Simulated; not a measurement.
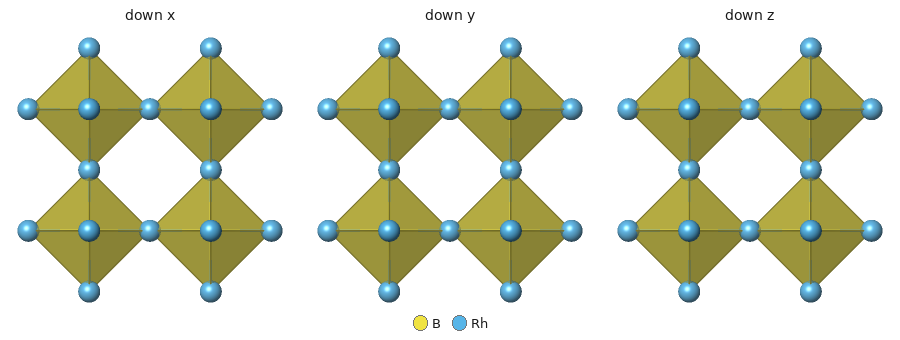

Blocks of 2 × 2 × 2 octahedra, seen down the three pseudocubic axes x, y and z (centre-to-centre directions). The cavity atoms are not drawn.

System NdBRh3; source of the atomic positions: a calculation's input that goes back to an entry of the Crystallography Open Database (an earlier step may have relaxed or displaced it).

Q: Which atoms centre the octahedra, which link them, and which fill the cavities?

A: B at the centres, Rh at the shared corners, Nd in the cavities: an anti-perovskite framework of corner-sharing octahedra.

Q: Are the octahedra tilted?

A: The octahedra are not tilted (under 0.5° about every axis): a⁰a⁰a⁰.

Q: What are the B–Rh–B angles?

A: Along x: 180.0°; along y: 180.0°; along z: 180.0°.

Time and hardware: the calculation behind this (5 atoms in its input) took 9.5 min (wall time) on 2 threads (processor not recorded). The program was a development build.
